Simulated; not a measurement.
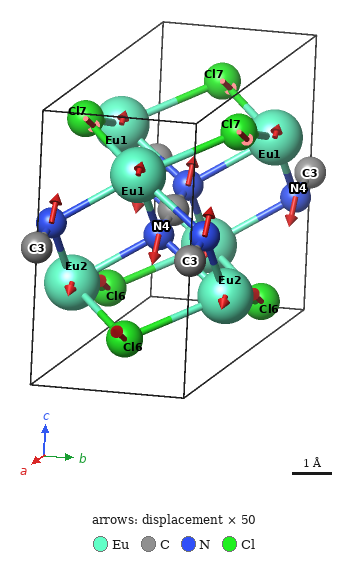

This is a relaxation of crystalline Eu₂CN₂Cl₂ (set up in C2/m). The starting structure is drawn; red arrows show the displacements (the part carried along by the change of the cell is left out), 50 times their true length.

Style: ball-and-stick. Shown: the conventional cell (2 times the calculation's cell), slightly off an axis. Lengths and directions refer to the drawn axes.

All numbers below come from DFT PBEsol, scalar-relativistic, plane waves, PAW. Settings: plane-wave cutoff 420 eV; k-point mesh 6 × 6 × 4; occupations gaussian; smearing width 0.02 eV; collinear spin; cell and atoms relaxed; force threshold 0.005 eV/Å; at most 80 steps.

What did the optimiser do to the structure, and how much energy did it gain?

After 6 accepted moves (8 points after the start) the energy has fallen by 15.2 meV per atom. Largest force component: 0.39 eV/Å at the start, 0.0013 eV/Å at the end. Pressure: −2.75 GPa at the start and −0.01 GPa at the end. At 2 points the geometry stayed and the basis and grid were re-selected for the new cell (energy shift of 1.6 meV per atom at most each time). The largest moves relative to the cell, 0.020 Å, are those of Cl atoms. By element the largest moves are Cl 0.020 Å, N 0.017 Å, Eu 0.009 Å. C stays in place. Cell: a 9.652 → 9.545 Å (−1.1 %), b 4.244 → 4.113 Å (−3.1 %), c 7.246 → 7.048 Å (−2.7 %), β 98.0° → 98.7°. Volume −6.9 %. Near-neighbour distances that change, for instance: Cl–Eu 3.009 → 2.926 Å, Eu–N 2.604 → 2.529 Å, Eu–N 2.627 → 2.562 Å, Cl–Eu 3.007 → 2.946 Å. The space group stays C2/m (No. 12). The run took 22 s on 8 threads of AMD EPYC 9R45 96-Core Processor (Zen 5) (shared host), peak memory 1 GiB.

Limits of the set-up: 4f states are treated without a Hubbard U.
